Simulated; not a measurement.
## Single-point calculation, with input and output: CdTe (part 2 of 2)

Continued. System: CdTe (slab, 16 atoms in the cell). Method: DFT PBEsol, scalar-relativistic, plane waves, PAW, no spin polarisation; cutoff 420 eV, 5×4×1 k-mesh, Gaussian smearing of 0.05 eV. The structure derives from an entry of the Crystallography Open Database. It belongs to a series of runs on one base structure; here: (2 1 0) slab cut from the bulk.

Output, continued
```
  k-point 1: bands = ["-102.1216", "-101.9906", "-101.7802", "-101.7188", "-101.5537", "-101.2623", "-101.2122", "-100.9659", "-63.2719", "-63.1879", "-63.1833", "-63.1260", "-63.0790", "-63.0447", "-62.8824", "-62.8744", "-62.8594", "-62.8295", "-62.8054", "-62.7970", "-62.6602", "-62.6419", "-62.6352", "-62.3663", "-62.3598", "-62.3565", "-62.3401", "-62.2907", "-62.2638", "-62.0756", "-62.0655", "-62.0295", "-36.1595", "-36.1550", "-36.1392", "-36.1219", "-36.1163", "-35.8828", "-35.8751", "-35.8670",
      "-35.8463", "-35.8409", "-35.6376", "-35.6361", "-35.5909", "-35.5882", "-35.5763", "-35.5737", "-35.5694", "-35.5163", "-35.4942", "-35.4616", "-35.4571", "-35.4497", "-35.4461", "-35.4330", "-35.4302", "-35.3670", "-35.3604", "-35.3504", "-35.3323", "-35.3269", "-34.8377", "-34.8350", "-34.7722", "-34.7508", "-34.7363", "-34.5562", "-34.5485", "-34.5134", "-34.4746", "-34.4668", "-10.9520", "-10.6714", "-10.4121", "-10.2487", "-10.2175", "-10.0956", "-9.4353", "-8.9276",
      "-8.2076", "-8.1732", "-8.1552", "-8.1271", "-8.1112", "-8.0369", "-8.0056", "-7.9849", "-7.9650", "-7.9593", "-7.9053", "-7.8931", "-7.8163", "-7.8073", "-7.7911", "-7.7784", "-7.7404", "-7.7245", "-7.7058", "-7.6084", "-7.5848", "-7.5693", "-7.5598", "-7.4963", "-7.3965", "-7.3645", "-7.3144", "-7.2866", "-7.2758", "-7.2325", "-7.2252", "-7.2052", "-7.1904", "-7.1758", "-7.1121", "-6.9860", "-6.9610", "-6.8532", "-6.7509", "-6.6785",
      "-3.9294", "-3.7465", "-3.5876", "-3.3018", "-3.0903", "-2.7777", "-2.1002", "-1.9464", "-1.9175", "-1.8111", "-1.5743", "-1.4377", "-1.3453", "-1.2473", "-1.1605", "-0.9218", "-0.7833", "-0.6697", "-0.3653", "-0.3141", "0.0877", "0.2907", "0.4962", "0.7759", "0.9845", "1.6286", "2.4767", "2.8673", "3.1988", "3.3926", "3.4652", "3.6234", "3.7327", "3.8984", "4.0401", "4.2484", "4.3456", "4.5842", "4.6833", "4.8959",
      "5.0715", "5.2420", "5.4691", "5.5876", "5.6533", "5.7757", "5.8737", "6.0009", "6.2167", "6.3054", "6.4709", "6.6108", "6.6332"]
  k-point 2: bands = ["-102.1216", "-101.9906", "-101.7802", "-101.7188", "-101.5537", "-101.2623", "-101.2122", "-100.9659", "-63.2719", "-63.1879", "-63.1833", "-63.1260", "-63.0790", "-63.0447", "-62.8824", "-62.8744", "-62.8594", "-62.8295", "-62.8054", "-62.7970", "-62.6602", "-62.6419", "-62.6352", "-62.3663", "-62.3598", "-62.3565", "-62.3401", "-62.2907", "-62.2638", "-62.0756", "-62.0655", "-62.0295", "-36.1595", "-36.1550", "-36.1392", "-36.1219", "-36.1163", "-35.8828", "-35.8751", "-35.8670",
      "-35.8463", "-35.8409", "-35.6376", "-35.6361", "-35.5909", "-35.5882", "-35.5763", "-35.5737", "-35.5694", "-35.5163", "-35.4942", "-35.4616", "-35.4571", "-35.4497", "-35.4461", "-35.4330", "-35.4302", "-35.3670", "-35.3604", "-35.3504", "-35.3323", "-35.3270", "-34.8377", "-34.8350", "-34.7722", "-34.7508", "-34.7363", "-34.5562", "-34.5485", "-34.5134", "-34.4746", "-34.4668", "-10.9161", "-10.6841", "-10.4022", "-10.2418", "-10.2304", "-10.1109", "-9.4335", "-8.9314",
      "-8.1891", "-8.1657", "-8.1601", "-8.1244", "-8.1113", "-8.0416", "-8.0084", "-7.9849", "-7.9634", "-7.9586", "-7.8981", "-7.8639", "-7.8222", "-7.8102", "-7.7898", "-7.7807", "-7.7338", "-7.7328", "-7.6913", "-7.6490", "-7.5834", "-7.5713", "-7.5613", "-7.5374", "-7.4153", "-7.3637", "-7.3262", "-7.2855", "-7.2785", "-7.2299", "-7.2144", "-7.2032", "-7.1941", "-7.1669", "-7.1418", "-6.9855", "-6.9571", "-6.9022", "-6.7882", "-6.7096",
      "-3.9304", "-3.7358", "-3.4912", "-3.1104", "-2.9179", "-2.5979", "-2.2531", "-1.9705", "-1.9438", "-1.7098", "-1.5125", "-1.4902", "-1.3529", "-1.1529", "-1.0221", "-0.9391", "-0.7704", "-0.7157", "-0.4814", "-0.3294", "-0.1226", "0.2992", "0.4143", "0.7460", "1.0004", "1.6705", "2.6983", "2.8440", "3.1070", "3.1726", "3.2537", "3.5036", "3.6746", "3.8199", "3.8550", "3.9615", "4.1401", "4.4515", "4.6078", "4.7507",
      "5.0540", "5.1908", "5.3943", "5.4212", "5.5898", "5.7789", "6.0185", "6.1880", "6.2493", "6.3940", "6.4564", "6.5970", "6.7250"]
  k-point 10: bands = ["-102.1216", "-101.9906", "-101.7802", "-101.7188", "-101.5537", "-101.2623", "-101.2122", "-100.9659", "-63.2719", "-63.1879", "-63.1833", "-63.1260", "-63.0790", "-63.0447", "-62.8824", "-62.8744", "-62.8594", "-62.8295", "-62.8054", "-62.7970", "-62.6602", "-62.6419", "-62.6352", "-62.3663", "-62.3598", "-62.3565", "-62.3401", "-62.2907", "-62.2638", "-62.0756", "-62.0655", "-62.0295", "-36.1595", "-36.1550", "-36.1392", "-36.1219", "-36.1163", "-35.8828", "-35.8751", "-35.8670",
      "-35.8463", "-35.8409", "-35.6376", "-35.6361", "-35.5909", "-35.5882", "-35.5763", "-35.5737", "-35.5694", "-35.5163", "-35.4942", "-35.4616", "-35.4571", "-35.4497", "-35.4461", "-35.4330", "-35.4302", "-35.3670", "-35.3604", "-35.3504", "-35.3323", "-35.3270", "-34.8377", "-34.8350", "-34.7722", "-34.7508", "-34.7363", "-34.5562", "-34.5485", "-34.5134", "-34.4746", "-34.4668", "-10.9188", "-10.6605", "-10.4023", "-10.2510", "-10.2275", "-10.1120", "-9.4383", "-8.9311",
      "-8.2144", "-8.1762", "-8.1542", "-8.1265", "-8.1102", "-8.0343", "-8.0005", "-7.9839", "-7.9623", "-7.9577", "-7.9146", "-7.8921", "-7.8257", "-7.8034", "-7.7847", "-7.7630", "-7.7350", "-7.7133", "-7.6844", "-7.6096", "-7.5778", "-7.5651", "-7.5345", "-7.5112", "-7.4015", "-7.3567", "-7.3235", "-7.2912", "-7.2737", "-7.2403", "-7.2224", "-7.2037", "-7.1856", "-7.1778", "-7.0772", "-6.9822", "-6.9594", "-6.8696", "-6.7854", "-6.6719",
      "-3.9933", "-3.8538", "-3.6877", "-3.5514", "-3.2929", "-2.9597", "-2.5931", "-2.0075", "-1.9332", "-1.6693", "-1.6195", "-1.3228", "-1.1042", "-1.0470", "-0.9008", "-0.6811", "-0.5945", "-0.4228", "-0.3406", "-0.2712", "0.0500", "0.2799", "0.4791", "0.8184", "0.9378", "1.6183", "2.5109", "2.6694", "3.0739", "3.3800", "3.5626", "3.6901", "4.0061", "4.2068", "4.5762", "4.7022", "4.9466", "5.0332", "5.1769", "5.2301",
      "5.3994", "5.5757", "5.6514", "5.7729", "5.8297", "5.9760", "6.0510", "6.1351", "6.1842", "6.3203", "6.3670", "6.4731", "6.5359"]
```

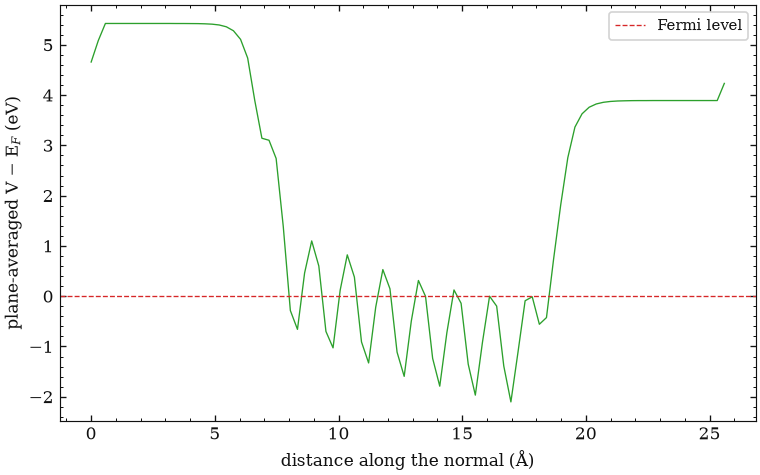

Fig. 1: Plane average of the electrostatic potential energy of an electron across the cell, from the Fermi level. The vacuum level lies 3.89 eV above the Fermi level on the upper side and 5.42 eV on the lower.

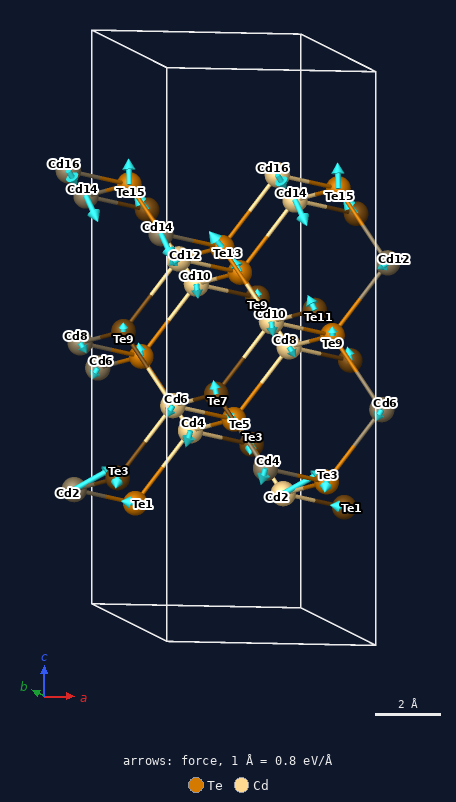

Fig. 2: Forces on the atoms as teal arrows (ball-and-stick view of the cell of the calculation, with the vacuum cut short, seen slightly off an axis; neighbours outside the cell are drawn fainter; atoms are numbered from 1 in the order of the input). The largest act on Cd2 (1.17 eV/Å); Cd14 (0.80 eV/Å); Te15 (0.65 eV/Å); Te13 (0.54 eV/Å), among others. The geometry is not a stationary point of this energy.

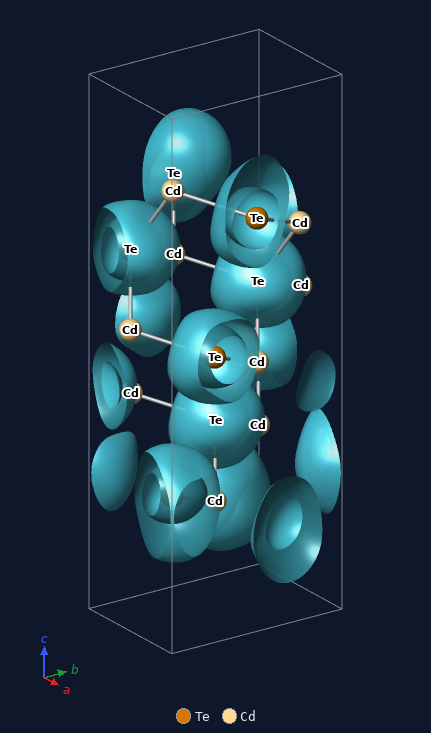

Fig. 3: Isosurface of the ELF at 0.55 (cyan), seen slightly off an axis. Core shells and regions of very low density are left out. Sticks mark near contacts. Profiles from the grid: Cd–Te (2.81 Å): the ELF is about 0.45 at the midpoint. The plotted fields are those of the smooth pseudo-waves, so they aren't physical inside the PAW spheres.

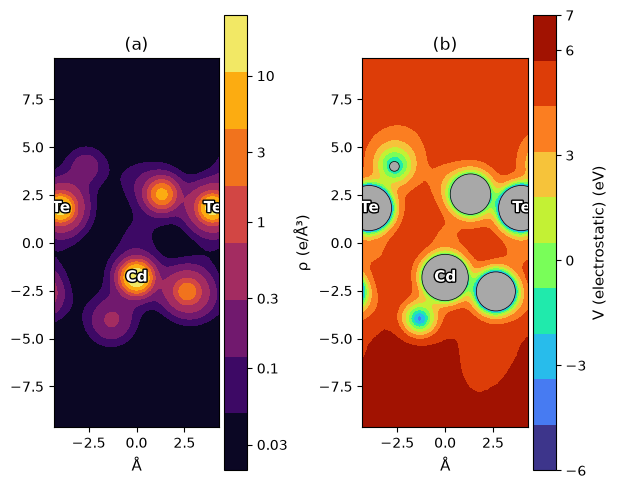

Fig. 4: (a) valence charge density (pseudo); (b) electrostatic potential energy of an electron on the (11̄0) plane of the calculation cell, a cut from vacuum to vacuum. Grey discs, where drawn, cover atomic cores. The section cuts through Cd and Te sites. The density dies away to nearly zero in the vacuum.

This output came from the following input.

Input file
```yaml
crystal:
  lattice:
    - [6.4893430549, 0.0, 0.0]
    - [-3.2446715275, 7.2553061001, 0.0]
    - [0.0, 0.0, 25.8829591501]
  atoms:
    - { symbol: Te, position: [0.1, 0.7, 0.2897659405] }
    - { symbol: Cd, position: [0.7, 0.4, 0.3177971484] }
    - { symbol: Te, position: [0.8, 0.1, 0.3458283563] }
    - { symbol: Cd, position: [0.4, 0.8, 0.3738595643] }
    - { symbol: Te, position: [0.5, 0.5, 0.4018907722] }
    - { symbol: Cd, position: [0.1, 0.2, 0.4299219802] }
    - { symbol: Te, position: [0.2, 0.9, 0.4579531881] }
    - { symbol: Cd, position: [0.8, 0.6, 0.485984396] }
    - { symbol: Te, position: [0.9, 0.3, 0.514015604] }
    - { symbol: Cd, position: [0.5, 0.0, 0.5420468119] }
    - { symbol: Te, position: [0.6, 0.7, 0.5700780198] }
    - { symbol: Cd, position: [0.2, 0.4, 0.5981092278] }
    - { symbol: Te, position: [0.3, 0.1, 0.6261404357] }
    - { symbol: Cd, position: [0.9, 0.8, 0.6541716437] }
    - { symbol: Te, position: [0.0, 0.5, 0.6822028516] }
    - { symbol: Cd, position: [0.6, 0.2, 0.7102340595] }
basis:
  ecutwfc: 420
kpoints:
  mp_grid: { grid: [5, 4, 1] }
hamiltonian:
  xc: pbesol
scf:
  occupations: { method: gaussian, width: 0.05 }
output:
  forces: true
  stress: true
  eigenvalues: true
  write_density: true
  write_potential: true
  elf: true
  volumetric_format: npy
efield:
  axis: 3
  dipole_correction: true
  ramp_width: 0.04
```

Launch command:
```bash
dft run input.yaml --threads 4 --pin off --max-ram 10240MiB --backend cpu --events-out ev --progress --plain --runs-dir out
```

Key numbers

```csv
quantity,value
outcome,converged
electrons treated,288
free energy,−120685.8591 eV
"work function, top face",3.89 eV
"work function, bottom face",5.42 eV
Fermi energy,0.887 eV
gap on the k-point mesh,none (metallic)
work function (upper face),3.89 eV
largest force (length of the vector),1.168 eV/Å
hardware,"4 threads of Intel Xeon @ 2.50GHz (Skylake/Cascade Lake), 32 GiB of memory available, shared host"
wall time,1.7 min (CPU time 6.6 min)
peak memory,4.6 GiB
```

The program warns: the exchange-correlation potential is rough where the density is thin.
